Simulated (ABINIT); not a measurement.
AlRh: geometry relaxation (part 1 of 2)

- system: AlRh (Pm-3m, 2 atoms in the cell)
- method: Kohn-Sham DFT of a periodic cell, LDA, PseudoDojo NC SR LDA v0.4.1 standard, no spin polarisation (ABINIT 10.8.3)

The structure derives from a Materials Project entry.

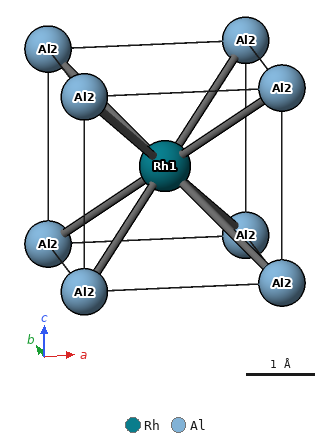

The starting structure (ball-and-stick view of the cell of the calculation, seen slightly off an axis; atoms are numbered from 1 in the order of the input).

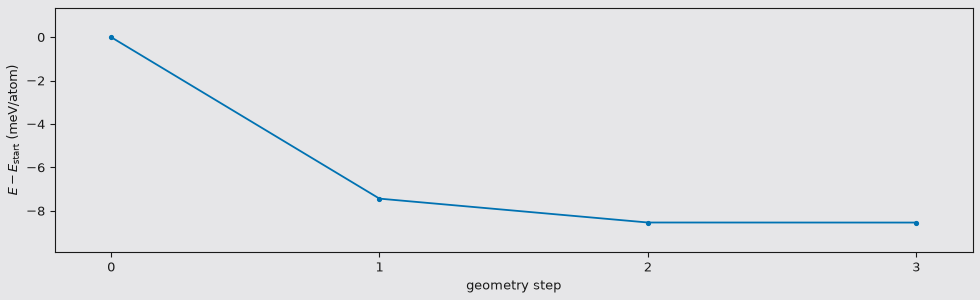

Progress of the relaxation, step by step (steps are counted from 0).

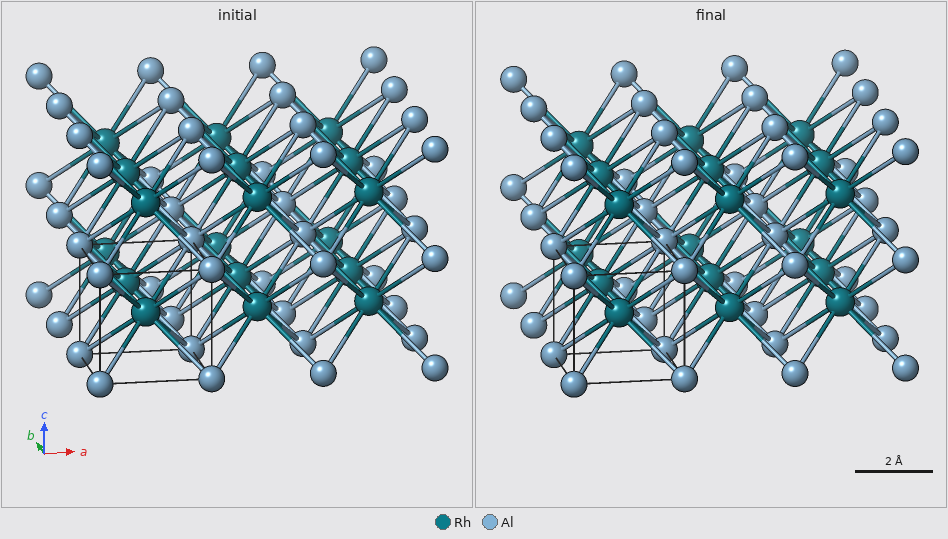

Before (left) and after (right) the relaxation, at one scale (ball-and-stick view of the cell of the calculation, repeated 3 × 3 × 2, seen slightly off an axis). No atom moves by more than 0.005 Å relative to the cell. Cell: a = b = c 2.977 → 2.946 Å (−1.0 %). Volume −3.1 %. Distances before and after: Rh1–Al2 2.578 → 2.552 Å. The space group stays Pm-3m (No. 221). Over 3 geometry steps the energy falls by 8.5 meV per atom. All forces vanish by symmetry, so only the cell relaxes. (Atoms are counted from 1 in the order of the input.)

These pictures come from the run below.

Input file
```
# Pseudopotentials
pp_dirpath "./"
pseudos "Rh.upf, Al.upf"

# Structure
acell 5.626324053 5.626324053 5.626324053
rprim
     1.0000000000     0.0000000000     0.0000000000
     0.0000000000     1.0000000000     0.0000000000
     0.0000000000     0.0000000000     1.0000000000
ntypat 2
znucl 45 13
natom 2
typat 1 2
chkprim 0
chksymtnons 0
tolsym 1.0e-6
xred
            1/2            1/2            1/2
            0.0            0.0            0.0

# Plane-wave basis
ecut 1251.723767 eV
ecutsm 0.5

# k points
kptopt 1
ngkpt 7 7 7
nshiftk 1
shiftk 0.0 0.0 0.0

# Exchange and correlation
ixc 7

# Bands and occupations
nband 14
occopt 3
tsmear 0.00183747

# SCF cycle
nstep 80
tolvrs 1.0e-12

# Output
iomode 3
prteig 0
prtebands 0
prtwf 0
prtden 0

# Relaxation
ionmov 2
optcell 2
ntime 50
tolmxf 2.0e-5
dilatmx 1.08
```

Command:
```bash
abinit run.abi > log 2>&1
```

What the program printed
```
.Version 10.8.3 of ABINIT
 Symmetries : space group Pm -3 m (#221); Bravais cP (primitive cubic)
================================================================================
 Values of the parameters that define the memory need of the present run
     intxc =       0    ionmov =       2      iscf =       7    lmnmax =       6
     lnmax =       6     mgfft =      40  mpssoang =       3    mqgrid =    3001
     natom =       2  nloc_mem =       1    nspden =       1   nspinor =       1
    nsppol =       1      nsym =      48    n1xccc =    2501    ntypat =       2
    occopt =       3   xclevel =       1
       mpw =        3362          nfft =       64000          nkpt =          20
================================================================================
================================================================================

--------------------------------------------------------------------------------
------------- Echo of variables that govern the present computation ------------
--------------------------------------------------------------------------------
 -outvars: echo values of preprocessed input variables --------
            acell      5.6263240530E+00  5.6263240530E+00  5.6263240530E+00 Bohr
              amu      1.02905500E+02  2.69815390E+01
          chkprim           0
      chksymtnons           0
          dilatmx      1.08000000E+00
             ecut      4.60000000E+01 Hartree
           ecutsm      5.00000000E-01 Hartree
           ionmov           2
              ixc           7
         kptrlatt        7    0    0      0    7    0      0    0    7
          kptrlen      3.93842684E+01
            natom           2
            nband          14
            ngfft          40      40      40
             nkpt          20
            nstep          80
             nsym          48
            ntime          50
           ntypat           2
           occopt           3
          optcell           2
           prtden           0
        prtebands           0
           prteig           0
            prtwf           0
          spgroup         221
           tolmxf      2.00000000E-05
           tolsym      1.00000000E-06
           tolvrs      1.00000000E-12
           tsmear      1.83747000E-03 Hartree
            typat      1  2
           xangst      1.4886612340E+00  1.4886612340E+00  1.4886612340E+00
                       0.0000000000E+00  0.0000000000E+00  0.0000000000E+00
            xcart      2.8131620265E+00  2.8131620265E+00  2.8131620265E+00
                       0.0000000000E+00  0.0000000000E+00  0.0000000000E+00
             xred      5.0000000000E-01  5.0000000000E-01  5.0000000000E-01
                       0.0000000000E+00  0.0000000000E+00  0.0000000000E+00
            znucl       45.00000   13.00000

================================================================================

 chkinp: Checking input parameters for consistency.

================================================================================
== DATASET  1 ==================================================================

--- !DatasetInfo
iteration_state: {dtset: 1, }
dimensions: {natom: 2, nkpt: 20, mband: 14, nsppol: 1, nspinor: 1, nspden: 1, mpw: 3362, }
cutoff_energies: {ecut:  46.0, pawecutdg:  -1.0, }
electrons: {nelect:   2.00000000E+01, charge:   0.00000000E+00, occopt:   3.00000000E+00, tsmear:   1.83747000E-03, }
meta: {optdriver: 0, ionmov: 2, optcell: 2, iscf: 7, paral_kgb: 0, }
...

 Exchange-correlation functional for the present dataset will be:
  LDA: Perdew-Wang 92 LSD fit to Ceperley-Alder data - ixc=7
  J.P.Perdew and Y.Wang, PRB 45, 13244 (1992)

 Real(R)+Recip(G) space primitive vectors, cartesian coordinates (Bohr,Bohr^-1):
 R(1)=  5.6263241  0.0000000  0.0000000  G(1)=  0.1777359  0.0000000  0.0000000
 R(2)=  0.0000000  5.6263241  0.0000000  G(2)=  0.0000000  0.1777359  0.0000000
 R(3)=  0.0000000  0.0000000  5.6263241  G(3)=  0.0000000  0.0000000  0.1777359
 Unit cell volume ucvol=  1.7810423E+02 bohr^3
 Angles (23,13,12)=  9.00000000E+01  9.00000000E+01  9.00000000E+01 degrees

 getcut: wavevector=  0.0000  0.0000  0.0000  ngfft=  40  40  40
         ecut(hartree)=     53.654   => boxcut(ratio)=   2.15609

--- Pseudopotential description ------------------------------------------------
- pspini: atom type   1  psp file is ./Rh.upf
  45.00000  17.00000  180309                  znucl, zion, pspdat
12 -1012 2 -1 1530                            pspcod,pspxc,lmax,lloc,mmax
     nproj     2     2     2

- pspini: atom type   2  psp file is ./Al.upf
  13.00000   3.00000  180309                  znucl, zion, pspdat
12 -1012 2 -1 1854                            pspcod,pspxc,lmax,lloc,mmax
     nproj     2     2     2

   4.43350986E+02                                ecore*ucvol(ha*bohr**3)
--------------------------------------------------------------------------------

================================================================================

=== [ionmov= 2] Broyden-Fletcher-Goldfarb-Shanno method (forces)
================================================================================

--- Iteration: ( 1/50) Internal Cycle: (1/1)
--------------------------------------------------------------------------------

---SELF-CONSISTENT-FIELD CONVERGENCE--------------------------------------------

--- !BeginCycle
iteration_state: {dtset: 1, itime: 1, icycle: 1, }
solver: {iscf: 7, nstep: 80, nline: 4, wfoptalg: 0, }
tolerances: {tolvrs: 1.00E-12, }
...

     iter   Etot(hartree)      deltaE(h)  residm     vres2
 ETOT  1  -119.51437117458    -1.195E+02 2.695E-01 5.237E+02
 ETOT  2  -119.42597291527     8.840E-02 3.561E-02 2.260E+03
 ETOT  3  -119.76385578845    -3.379E-01 8.513E-03 2.841E+01
 ETOT  4  -119.76686963452    -3.014E-03 5.029E-03 4.313E+00
 ETOT  5  -119.76737764059    -5.080E-04 3.079E-03 2.501E-01
 ETOT  6  -119.76740576697    -2.813E-05 5.340E-03 1.770E-03
 ETOT  7  -119.76740604720    -2.802E-07 1.054E-03 6.916E-07
 ETOT  8  -119.76740604732    -1.184E-10 1.634E-03 4.733E-07
 ETOT  9  -119.76740604736    -3.990E-11 2.282E-04 2.037E-08
 ETOT 10  -119.76740604736    -3.993E-12 6.021E-04 1.473E-12
 ETOT 11  -119.76740604736    -1.251E-12 6.662E-05 2.048E-14

 At SCF step   11       vres2   =  2.05E-14 < tolvrs=  1.00E-12 =>converged.

 Cartesian components of stress tensor (hartree/bohr^3)
  sigma(1 1)=  2.22679560E-04  sigma(3 2)=  0.00000000E+00
  sigma(2 2)=  2.22679560E-04  sigma(3 1)=  0.00000000E+00
  sigma(3 3)=  2.22679560E-04  sigma(2 1)=  0.00000000E+00

--- !ResultsGS
iteration_state: {dtset: 1, itime: 1, icycle: 1, }
comment   : Summary of ground state results
lattice_vectors:
- [  5.6263241,   0.0000000,   0.0000000, ]
- [  0.0000000,   5.6263241,   0.0000000, ]
- [  0.0000000,   0.0000000,   5.6263241, ]
lattice_lengths: [   5.62632,    5.62632,    5.62632, ]
lattice_angles: [ 90.000,  90.000,  90.000, ] # degrees, (23, 13, 12)
lattice_volume:   1.7810423E+02
convergence: {deltae: -1.251E-12, res2:  2.048E-14, residm:  6.662E-05, diffor: null, }
etotal    :  -1.19767406E+02
entropy   :   0.00000000E+00
fermie    :   4.95563209E-01
cartesian_stress_tensor: # hartree/bohr^3
- [  2.22679560E-04,   0.00000000E+00,   0.00000000E+00, ]
- [  0.00000000E+00,   2.22679560E-04,   0.00000000E+00, ]
- [  0.00000000E+00,   0.00000000E+00,   2.22679560E-04, ]
pressure_GPa:  -6.5515E+00
xred      :
- [  5.0000E-01,   5.0000E-01,   5.0000E-01, Rh]
- [  0.0000E+00,   0.0000E+00,   0.0000E+00, Al]
cartesian_forces: # hartree/bohr
- [ -0.00000000E+00,  -0.00000000E+00,  -0.00000000E+00, ]
- [ -0.00000000E+00,  -0.00000000E+00,  -0.00000000E+00, ]
force_length_stats: {min:   0.00000000E+00, max:   0.00000000E+00, mean:   0.00000000E+00, }
...

 Integrated electronic density in atomic spheres:
 ------------------------------------------------
 Atom  Sphere_radius  Integrated_density
    1        2.00000         14.17681808
    2        2.00000          0.97453583

---OUTPUT-----------------------------------------------------------------------

 Cartesian coordinates (xcart) [bohr]
  2.81316202650000E+00  2.81316202650000E+00  2.81316202650000E+00
  0.00000000000000E+00  0.00000000000000E+00  0.00000000000000E+00
 Reduced coordinates (xred)
  5.00000000000000E-01  5.00000000000000E-01  5.00000000000000E-01
  0.00000000000000E+00  0.00000000000000E+00  0.00000000000000E+00
 Cartesian forces (fcart) [Ha/bohr]; max,rms= 0.00000E+00 0.00000E+00 (free atoms)
 -0.00000000000000E+00 -0.00000000000000E+00 -0.00000000000000E+00
 -0.00000000000000E+00 -0.00000000000000E+00 -0.00000000000000E+00
 Gradient of E wrt nuclear positions in reduced coordinates (gred)
  0.00000000000000E+00  0.00000000000000E+00  0.00000000000000E+00
  0.00000000000000E+00  0.00000000000000E+00  0.00000000000000E+00
 Scale of Primitive Cell (acell) [bohr]
  5.62632405300000E+00  5.62632405300000E+00  5.62632405300000E+00
 Real space primitive translations (rprimd) [bohr]
  5.62632405300000E+00  0.00000000000000E+00  0.00000000000000E+00
  0.00000000000000E+00  5.62632405300000E+00  0.00000000000000E+00
  0.00000000000000E+00  0.00000000000000E+00  5.62632405300000E+00
 Unitary Cell Volume (ucvol) [Bohr^3]=  1.78104226804519E+02
 Angles (23,13,12)= [degrees]
  9.00000000000000E+01  9.00000000000000E+01  9.00000000000000E+01
 Lengths [Bohr]
  5.62632405300000E+00  5.62632405300000E+00  5.62632405300000E+00
 Stress tensor in cartesian coordinates (strten) [Ha/bohr^3]
  2.22679560073106E-04  0.00000000000000E+00  0.00000000000000E+00
  0.00000000000000E+00  2.22679560073102E-04  0.00000000000000E+00
  0.00000000000000E+00  0.00000000000000E+00  2.22679560073089E-04
 Total energy (etotal) [Ha]= -1.19767406047365E+02

--- Iteration: ( 2/50) Internal Cycle: (1/1)
--------------------------------------------------------------------------------

---SELF-CONSISTENT-FIELD CONVERGENCE--------------------------------------------

--- !BeginCycle
iteration_state: {dtset: 1, itime: 2, icycle: 1, }
solver: {iscf: 7, nstep: 80, nline: 4, wfoptalg: 0, }
tolerances: {tolvrs: 1.00E-12, }
...

     iter   Etot(hartree)      deltaE(h)  residm     vres2
 ETOT  1  -119.71010715822    -1.197E+02 1.933E-02 4.166E+02
 ETOT  2  -119.59463009206     1.155E-01 4.016E-04 1.146E+03
 ETOT  3  -119.76767298273    -1.730E-01 1.823E-03 1.666E+00
 ETOT  4  -119.76795089280    -2.779E-04 2.815E-05 7.807E-03
 ETOT  5  -119.76795262197    -1.729E-06 1.476E-05 1.460E-04
 ETOT  6  -119.76795265348    -3.151E-08 3.862E-06 1.805E-05
 ETOT  7  -119.76795265759    -4.102E-09 4.046E-06 7.817E-08
 ETOT  8  -119.76795265762    -3.099E-11 1.516E-06 1.215E-09
 ETOT  9  -119.76795265762     1.137E-12 1.377E-06 3.111E-12
 ETOT 10  -119.76795265761     5.770E-12 5.882E-07 2.503E-14

 At SCF step   10       vres2   =  2.50E-14 < tolvrs=  1.00E-12 =>converged.

 Cartesian components of stress tensor (hartree/bohr^3)
  sigma(1 1)=  8.30266448E-05  sigma(3 2)=  0.00000000E+00
  sigma(2 2)=  8.30266448E-05  sigma(3 1)=  0.00000000E+00
  sigma(3 3)=  8.30266448E-05  sigma(2 1)=  0.00000000E+00

--- !ResultsGS
iteration_state: {dtset: 1, itime: 2, icycle: 1, }
comment   : Summary of ground state results
lattice_vectors:
- [  5.5887380,   0.0000000,   0.0000000, ]
- [  0.0000000,   5.5887380,   0.0000000, ]
- [  0.0000000,   0.0000000,   5.5887380, ]
lattice_lengths: [   5.58874,    5.58874,    5.58874, ]
lattice_angles: [ 90.000,  90.000,  90.000, ] # degrees, (23, 13, 12)
lattice_volume:   1.7455860E+02
convergence: {deltae:  5.770E-12, res2:  2.503E-14, residm:  5.882E-07, diffor: null, }
etotal    :  -1.19767953E+02
entropy   :   0.00000000E+00
fermie    :   5.08500602E-01
cartesian_stress_tensor: # hartree/bohr^3
- [  8.30266448E-05,   0.00000000E+00,   0.00000000E+00, ]
- [  0.00000000E+00,   8.30266448E-05,   0.00000000E+00, ]
- [  0.00000000E+00,   0.00000000E+00,   8.30266448E-05, ]
pressure_GPa:  -2.4427E+00
xred      :
- [  5.0000E-01,   5.0000E-01,   5.0000E-01, Rh]
- [  0.0000E+00,   0.0000E+00,   0.0000E+00, Al]
cartesian_forces: # hartree/bohr
- [ -0.00000000E+00,  -0.00000000E+00,  -0.00000000E+00, ]
- [ -0.00000000E+00,  -0.00000000E+00,  -0.00000000E+00, ]
force_length_stats: {min:   0.00000000E+00, max:   0.00000000E+00, mean:   0.00000000E+00, }
...

 Integrated electronic density in atomic spheres:
```
